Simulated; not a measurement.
System: Al, space group Fm-3m (No. 225).

The given structure:
```yaml
crystal:
  lattice:
    - [0.00000, -2.02398, -2.02398]
    - [-2.02398, 0.00000, -2.02398]
    - [2.02398, 2.02398, -4.04796]
  atoms:
    - { symbol: Al, position: [0.50000, 0.50000, 0.50000] }
    - { symbol: Al, position: [0.00000, 0.00000, 0.00000] }
```

Displacement pattern for amplitude 1 (x, y, z for each atom, in the order of the cell):
```csv
atom,x,y,z
Al1,-0.58,-0.58,0.58
Al2,0.58,0.58,-0.58
```

How it was computed, with an electronic-structure code: a normal mode of the cell frozen into a crystal at growing amplitude, by plane-wave density functional theory with PAW datasets, free energies less that of the undisturbed cell; scalar-relativistic. Level: PBEsol, no spin polarisation.

| setting | value |
| --- | --- |
| wave cutoff | 420 eV |
| k mesh | 18×18×20 |
| occupations | Gaussian |
| smearing width | 0.15 eV |
| k shift | (0, 0, 0) (mesh steps) |
| start | as given |

The points at mode amplitude −0.225, −0.075, 0.15 and 0.3 follow from computed ones by symmetry.

Describe the result: the energy change against mode amplitude. The mode amplitude takes the values −0.3000, −0.2250, −0.1500, −0.0750, 0.0000, 0.0375, 0.0750, 0.1125, 0.1500, 0.1875, 0.2250, 0.2625, 0.3000 Å.

The energy rises on both sides of the starting structure, which is therefore the lowest of these points. The energy change is 1050.8 meV/cell at mode amplitude −0.3000 Å and 1050.8 meV/cell at 0.3000 Å; the lowest computed point is at mode amplitude 0.0000 Å (0.0 meV/cell), and no other minimum shows. The harmonic force constant k (E = k x²/2 near the start) is 19.2 eV/Å². The phonon wavenumber is 312 cm⁻¹.

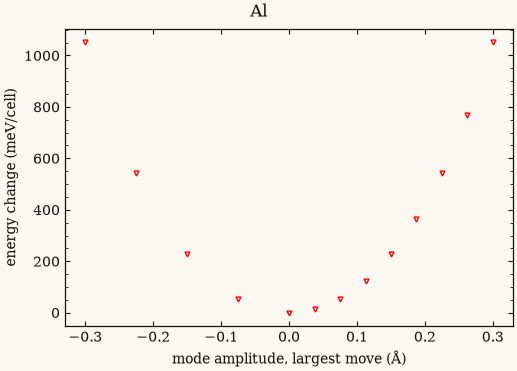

Caveats: reference crystal is not relaxed.

Run times: 9 of the runs behind this (PBEsol single point; inputs of 2 atoms) needed 13 to 17 s of wall time each (median 13 s), on 2 threads of Arm Neoverse V1. Launch command: `dft run input.yaml --threads 2 --pin off --max-ram 5120MiB --backend cpu --events-out ev --progress --plain --runs-dir out`. The hosts were shared with other jobs. The program was a development build.
